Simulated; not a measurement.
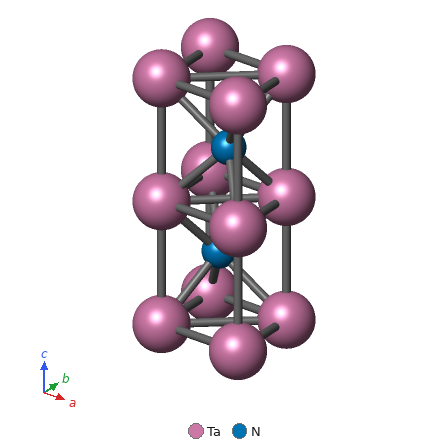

System: TaN, space group P6_3/mmc (No. 194). The picture shows the conventional cell.

Structure:
```
Ta N
1.0
     2.86049    0.00000    0.00000
    -1.43024    2.47726    0.00000
     0.00000    0.00000    5.79432
Ta N
2 2
Direct
  0.00000 0.00000 0.00000
  0.00000 0.00000 0.50000
  0.33333 0.66667 0.25000
  0.66667 0.33333 0.75000
```

How it was computed, with an electronic-structure code: harmonic phonon frequencies at the zone centre with atoms at rest in the given cell, without the long-range term of polar modes, the three translations left out, imaginary frequencies are negative; plane waves with PAW datasets, Γ-centred k mesh. Level: LDA, no spin polarisation.

| setting | value |
| --- | --- |
| wave cutoff | 420 eV |
| k mesh | 18×18×8 |
| occupations | Fermi–Dirac |
| smearing width | 0.15 eV |
| pressure | 5 GPa |
| phonon method | linear response |

Describe the result: the zone-centre optical phonon frequencies (the three acoustic modes are left out).

No frequency is imaginary, so the structure is stable to these displacements (zone-boundary modes weren't tested here). The highest mode lies at 597.1 cm⁻¹. The optical modes lie at 154.5 (×2), 271.2, 442.6 (×2), 527.3 (×2), 532.4, 597.1 cm⁻¹.

```tsv
frequency (cm⁻¹)
154.5
154.5
271.2
442.6
442.6
527.3
527.3
532.4
597.1
```

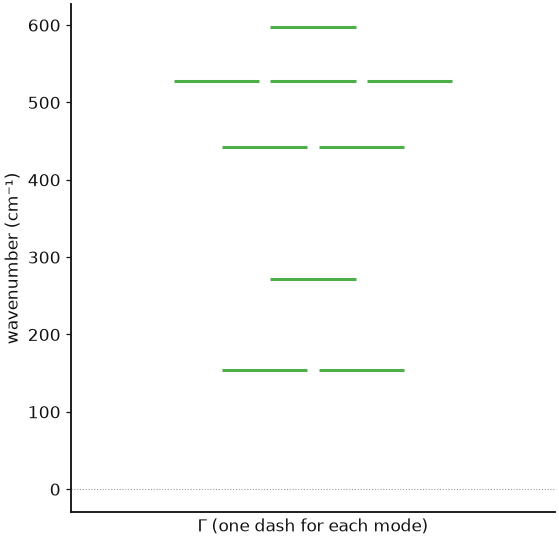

Caveats: metal sensitive to the k mesh.

Cost: the LDA phonon run behind this took 9.7 min of wall time on one thread of Intel Xeon at 2.5 GHz (Skylake/Cascade Lake), with a peak memory of 2.1 GiB. Launch command: `dft run input.yaml --threads 1 --pin off --max-ram 3072MiB --backend cpu --events-out ev --progress --plain --runs-dir out`. The host was shared, and the program was a development build.
